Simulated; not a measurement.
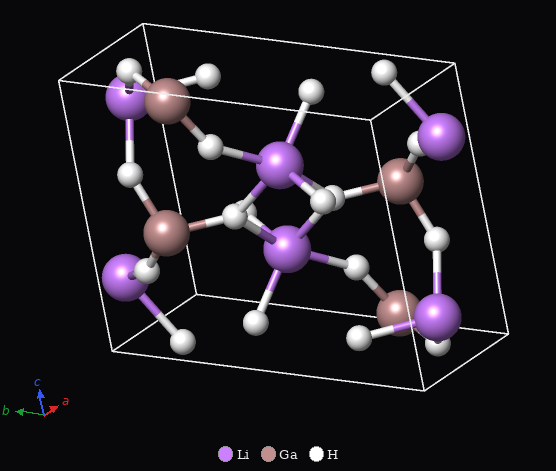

The figure gives a ball-and-stick picture of the atoms, viewed from a general direction. The lines enclose the conventional unit cell; boundary atoms appear with their images.

Cell parameters: a = 4.883 Å, b = 7.837 Å, c = 8.028 Å, α = 90.00°, β = 112.77°, γ = 90.00°.

The composition is LiGaH4.

### Which atoms are bonded to Li?

Five H in a distorted trigonal bipyramidal arrangement at about 1.9 to 2.0 Å.

### Describe the bonded network.

The bonds build a three-dimensional framework.

The initial geometry was a structure listed in the Materials Project. Earlier steps of the study may have refined or changed the cell and positions. It went into a calculation with the program.

Run time: the run behind this (24 atoms in its input) took 1.8 min of wall time on one thread of Arm Neoverse V2. The host was shared, so the time is rough. The program was a development build.
